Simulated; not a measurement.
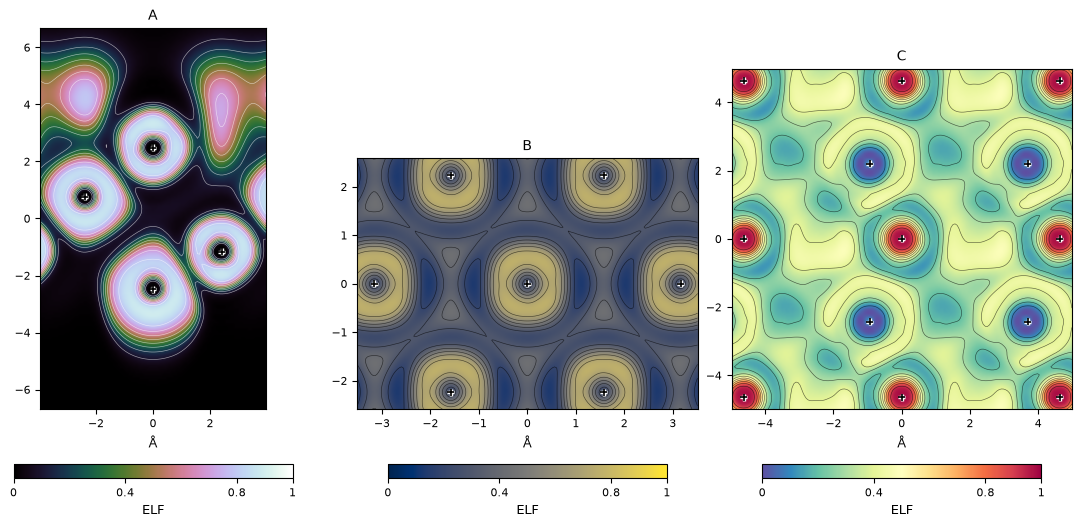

The ELF of 3 systems, each on a plane through atoms (crosses mark nuclei in the plane).

Theory: DFT PBE, scalar-relativistic, plane waves, PAW.

System 1: Mo, the (011̄) plane of the conventional cell. Space group Im-3m; computed without spin polarisation.

```
Mo
1.0
     3.16044    0.00000    0.00000
     0.00000    3.16044    0.00000
     0.00000    0.00000    3.16044
Mo
2
Direct
  0.00000 0.00000 0.00000
  0.50000 0.50000 0.50000
```

System 2: LaS (slab), the (110) plane of the calculation cell, a cut from vacuum to vacuum. 

```xyz
4
Lattice="4.1600 0.0000 0.0000 -2.0800 3.6027 0.0000 0.0000 0.0000 20.0949" Properties=species:S:1:pos:R:3 pbc="T T T"
S     0.0000    2.4018    7.6670
La    2.0800    1.2009    8.9859
S     0.0000    0.0000   10.9069
La    0.0000    2.4018   12.6301
```

System 3: CoGe, the (100) plane of the conventional cell. Space group P2₁3; a generated structure, not necessarily the stable one; computed without spin polarisation.

```
Co Ge
1.0
     4.63521    0.00000    0.00000
     0.00000    4.63521    0.00000
     0.00000    0.00000    4.63521
Co Ge
4 4
Direct
  0.63579 0.13579 0.36421
  0.13579 0.36421 0.63579
  0.36421 0.63579 0.13579
  0.86421 0.86421 0.86421
  0.33942 0.83942 0.66058
  0.83942 0.66058 0.33942
  0.66058 0.33942 0.83942
  0.16058 0.16058 0.16058
```

Which map belongs to which system?

Panel A is system 2, LaS: the plane holds S and La. La–S (2.74 Å): the ELF peaks at about 0.85 in the valence shell of S, 0.8 Å from its nucleus, and drops to about 0.25 between the two atoms (no shared electron pair shows on this line). Panel B is system 1, Mo: the plane holds Mo. Mo–Mo (2.74 Å): the ELF is about 0.30 at the midpoint: no localised pair shows between them. Panel C is system 3, CoGe: the plane holds Co and Ge. Co–Ge (2.40 Å): the ELF is about 0.40 at the midpoint.

Wall times: PBE relaxation (4 atoms), 1.8 min on one thread; PBE cell relaxation (2 runs), 5.7 s to 3.8 min each on 1 to 2 threads. They ran on AMD EPYC (Zen 3) or Intel Xeon 6975P-C (Granite Rapids). Launch command of the longest: `dft run input.yaml --threads 2 --pin off --max-ram 5120MiB --backend cpu --events-out ev --progress --plain --runs-dir out`. Each time covers all that its run computed. The hosts were shared with other jobs. The program was a development build.
